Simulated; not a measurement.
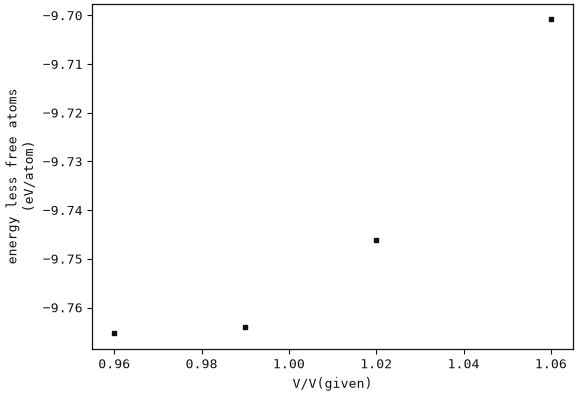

The plot gives the computed energy less free atoms against V/V(given).

How it was computed, with an electronic-structure code: periodic Kohn-Sham DFT of a crystal at fixed atoms, scaled to the stated factor times the given cell; pressure positive in compression, energy less spherical unpolarised free atoms. Level: PBEsol.

### For which of these solids was it computed?
A. W, Fm-3m (No. 225), 16.7 Å³/atom
B. HfC, Fm-3m (No. 225), 12.6 Å³/atom
C. ZrC, Fm-3m (No. 225), 13.0 Å³/atom

B, HfC: energy less free atoms from −9.7653 eV/atom to −9.7008 eV/atom. The others give: W, energy less free atoms from −11.7833 eV/atom to −11.6327 eV/atom, V0 15.99 Å³/atom, B0 302 GPa; ZrC, energy less free atoms from −9.6719 eV/atom to −9.6404 eV/atom.

For HfC, limits of the calculation: no spin-orbit coupling on heavy atoms.

For W, limits of the calculation: no spin-orbit coupling on heavy atoms.

Run times: 16 timed runs behind this took 9.3 to 23 s of wall time each (median 13 s), on one thread of Intel Xeon Platinum 8488C (Sapphire Rapids). The hosts were shared with other jobs. The program was a development build.
